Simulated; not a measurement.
Geometry relaxation, with input and output: LaCoO3 (part 1 of 4)

LaCoO3 (C2/c, 10 atoms in the cell), computed with DFT PBE+U, scalar-relativistic, plane waves, PAW, Ueff = 3.3 eV on Co d, spin-polarised.

The structure derives from an entry of the Crystallography Open Database.

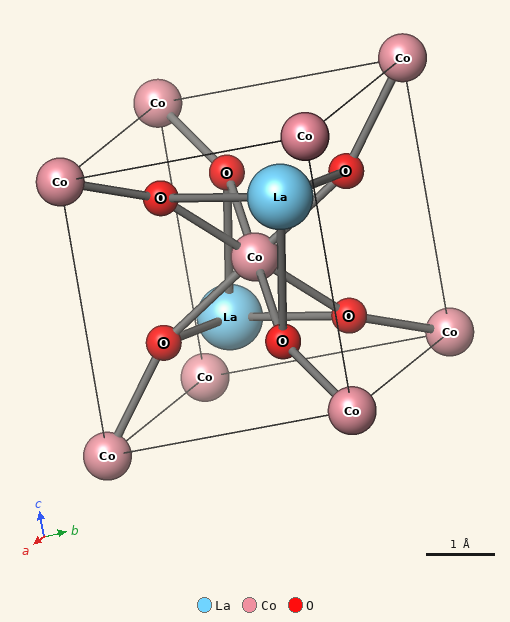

Fig. 1: The input geometry (ball-and-stick view of the cell of the calculation, seen slightly off an axis).

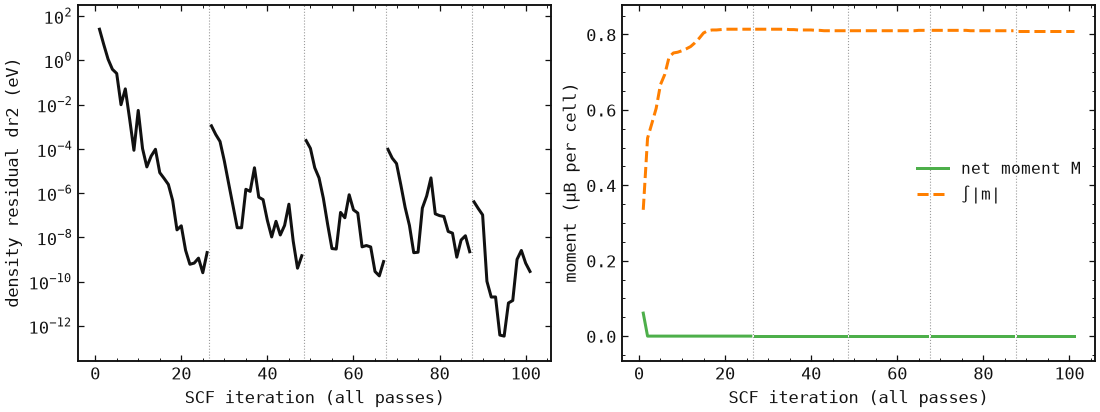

Fig. 2: Convergence of the self-consistent field: density residual dr2 and magnetic moment against the SCF iteration. The dotted lines part the SCF passes of the relaxation: geometry steps, rejected trials and re-solves on a re-selected basis. The 5 passes take 14 to 26 iterations each, 101 in all. The net moment stays at 0.0 μB per cell.

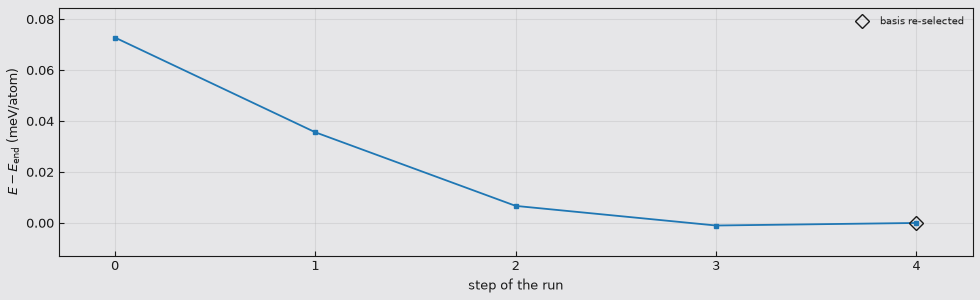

Fig. 3: Progress of the relaxation, step by step (the first geometry is step 0 here and step 1 in the log). Over 3 geometry steps the energy falls by 0.1 meV per atom. The largest force component goes from 0.029 to 0.0053 eV/Å. The pressure goes from 0.03 to 0.11 GPa. The largest moves relative to the cell, 0.007 Å, are those of O6 and O9. Largest moves by element: O 0.007 Å, La 0.004 Å. Co stays in place. A last SCF at the same geometry on a re-selected plane-wave basis shifts the energy by +0.0 meV per atom. (Atoms are counted from 1 in the order of the input.)

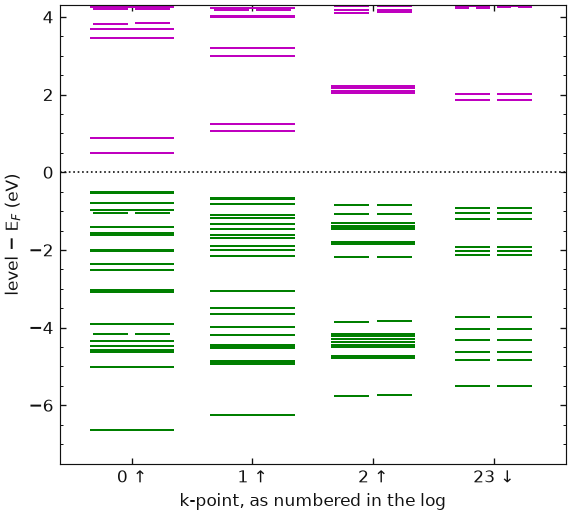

Fig. 4: Kohn–Sham levels near the Fermi level (dotted) at the few k-points that the log prints; levels within 0.02 eV of each other stand side by side. Among these points the highest filled and lowest empty levels are 1.02 eV apart, which is the gap on the mesh.

The input that produced these results follows, with the program's output.

### Input
```yaml
crystal:
  lattice:
    - [2.7394802517, 1.5816396608, 4.3679001763]
    - [-2.7396258108, 1.5836362628, 4.3672693202]
    - [0.0016563286, -3.1644036804, 4.3672693202]
  atoms:
    - { symbol: La, position: [0.25, 0.2494449839, 0.2505550161] }
    - { symbol: La, position: [0.75, 0.7505550161, 0.7494449839] }
    - { symbol: Co, position: [0.0, 0.0, 0.0], spin: 0.05 }
    - { symbol: Co, position: [0.5, 0.5, 0.5], spin: 0.05 }
    - { symbol: O, position: [0.190172037, 0.3098736684, 0.7506382571] }
    - { symbol: O, position: [0.75, 0.1900982508, 0.3099017492] }
    - { symbol: O, position: [0.309827963, 0.7493617429, 0.1901263316] }
    - { symbol: O, position: [0.809827963, 0.6901263316, 0.2493617429] }
    - { symbol: O, position: [0.25, 0.8099017492, 0.6900982508] }
    - { symbol: O, position: [0.690172037, 0.2506382571, 0.8098736684] }
basis:
  ecutwfc: 420
  ecutrho_ratio: 4
kpoints:
  mp_grid: { grid: [4, 4, 4] }
hamiltonian:
  xc: pbe
  hubbard:
    sites:
      - { species: Co, l: d, u_eff: 3.3, starting_ns: start.occupation_matrices }
    ns_hold: { iters: 6 }
scf:
  occupations: { method: gaussian, width: 0.05 }
  lower_state_search: "off"
output:
  forces: true
  stress: true
  eigenvalues: true
  populations: true
magnetization:
  spin_polarized: true
relax:
  f_tol: 0.01
  max_steps: 40
  cell: { stress_tol: 0.1, fix: [volume] }
```

Launch command:
```bash
dft run input.yaml --threads 4 --pin off --max-ram 10240MiB --backend cpu --events-out ev --progress --plain --runs-dir out
```

### Log
```
La: projections on atomic orbitals take those of the free atom [Kr 4d10] 4f0 5s2 5p6 5d1 6s2, of charge +0.00 (hamiltonian.pseudopotentials.projection_atoms); the dataset's partial waves leave at most 1.9e-5 of an orbital's norm unspanned inside its sphere
Co: projections on atomic orbitals take those of the free atom [Ne] 3s2 3p6 3d7 4s2, of charge +0.00 (hamiltonian.pseudopotentials.projection_atoms); the dataset's partial waves leave at most 1.4e-6 of an orbital's norm unspanned inside its sphere
O: projections on atomic orbitals take those of the free atom [He] 2s2 2p4, of charge +0.00 (hamiltonian.pseudopotentials.projection_atoms); the dataset's partial waves leave at most 1.9e-8 of an orbital's norm unspanned inside its sphere
hamiltonian.hubbard.sites[].starting_ns: atoms 2, 3 take their starting occupation matrices from start.occupation_matrices, whose run converged (SHA-256 )
Engine: dft, x86_64-unknown-linux-gnu
Pseudopotentials: kind: paw
Pseudopotential: La, paw, valence charge 11, recommended cutoff 420 eV (normal), La.paw
Pseudopotential: Co, paw, valence charge 17, recommended cutoff 420 eV (normal), Co.paw
Pseudopotential: O, paw, valence charge 6, recommended cutoff 420 eV (normal), O.paw
Functional definition: PBE
  parameter kappa = 0.804
  parameter beta = 0.06672455060314922
  exchange = pbe_x(kappa = kappa, mu = beta*pi^2/3)
  correlation = pbe_c(beta = beta)
Crystal: 10 atoms, lattice volume = 113.596 Å³
Basis set: ecut = 420 eV, 2187 PW (Γ), exchange–correlation on 80×80×80 points (8 copies of the dense FFT grid, shifted against one another)
Bands: 57, of which v1, the nominal top of the filled ones, is band 46 counted from 1 (45 counted from 0)
Symmetry: 4 space group operations
Space group: C2/c (ITA 15), of the structure as read, at distance tolerance 4.8e-5 Å
Magnetic group: BNS 15.85 (UNI 92), of the structure as read, at distance tolerance 4.8e-5 Å
k-points: 24 of 64
Non-local potential: La, projectors of the file, l = 0: 3, l = 1: 2, l = 2: 2, l = 3: 3
Non-local potential: Co, projectors of the file, l = 0: 3, l = 1: 2, l = 2: 3, l = 3: 1
Non-local potential: O, projectors of the file, l = 0: 2, l = 1: 2, l = 2: 1
PAW form: soft (Blöchl's): semilocal exchange-correlation on the pseudo side does not see the compensation charge
PAW one-centre angular grid: La, 590 points (default); XC on 64 Gauss nodes
PAW one-centre angular grid: Co, 590 points (default); XC on 64 Gauss nodes
PAW one-centre angular grid: O, 110 points (default); XC on 64 Gauss nodes
Initial density: superposition of atomic densities (chi_scale 0.1, normalization cell, long waves kept (reshape's long-wave potential 0.00 eV rms))
Starting moments: Σ|m| = 0.1 μB on 2 of 10 sites
Initial wavefunctions: pseudopotential atomic-orbital guess
Functional: x = pbe(κ = 0.804, μ = 0.2195149727645171), c = pbe(β = 0.06672455060314922)
```

Time and hardware: the PBE+U fixed-volume relaxation behind this (10 atoms in its input) took 1.9 min (wall time) on 4 threads of Intel Xeon at 2.7 GHz, with a peak memory of 0.86 GiB. The host was shared with other jobs. The program was a development build.
